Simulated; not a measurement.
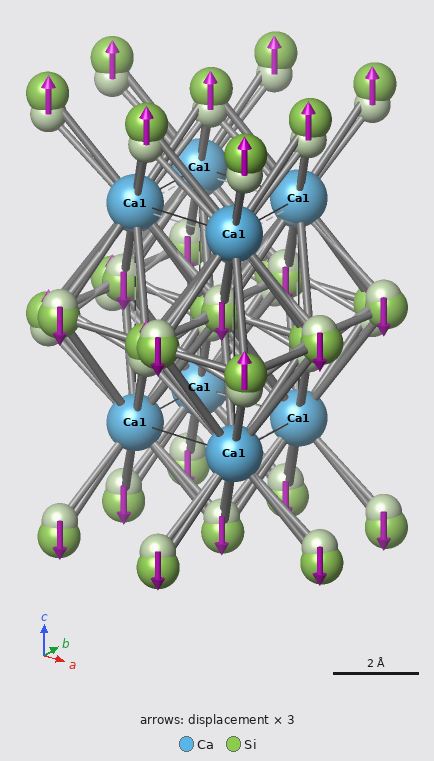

A symmetric starting cell of CaSi2, drawn pale, and a changed version of it, drawn solid. The purple arrows show how the atoms are displaced (without the part that the change of the cell carries along), magnified 3 times. Besides, the cell is strained by +2.6 % along c and +1.1 % across it (volume +4.8 %). The picture is a ball-and-stick view of the cell of the calculation, seen slightly off an axis.

Method: DFT PBE, scalar-relativistic, plane waves, PAW. Set-up: plane-wave cutoff 420 eV; k-point mesh 12 × 12 × 8; occupations gaussian; smearing width 0.1 eV; no spin polarisation.

> Describe the displacements and the computed response.

The Si atoms are displaced by 0.31 Å relative to the cell. No relaxation follows. The starting cell wasn't computed here and needn't be at equilibrium, so pressure and forces aren't due to the change alone. Near-neighbour distances before and after: Ca–Si 3.044 → 3.322 Å, Ca–Si 3.831 → 3.658 Å, Si–Si 2.454 → 2.289 Å. The space group stays P-3m1 (No. 164). The pressure is −1.0 GPa (not all of it need come from the change, since the unchanged cell can be under pressure at this level too). The principal stresses (compression positive) are −6.9 GPa along c and 1.9 GPa across it. The largest forces, 1.2 eV/Å, act on 2 Si atoms of the calculation's cell. The forces point straight back along the displacements (cosine −1.00).

The PBE single point behind this (3 atoms in its input) took 3.3 s of wall time on one thread (processor not recorded). The command was `dft run input.yaml --threads 1 --pin off --max-ram 1331MiB --backend cpu --events-out ev --progress --plain --runs-dir out`. The program was a development build.
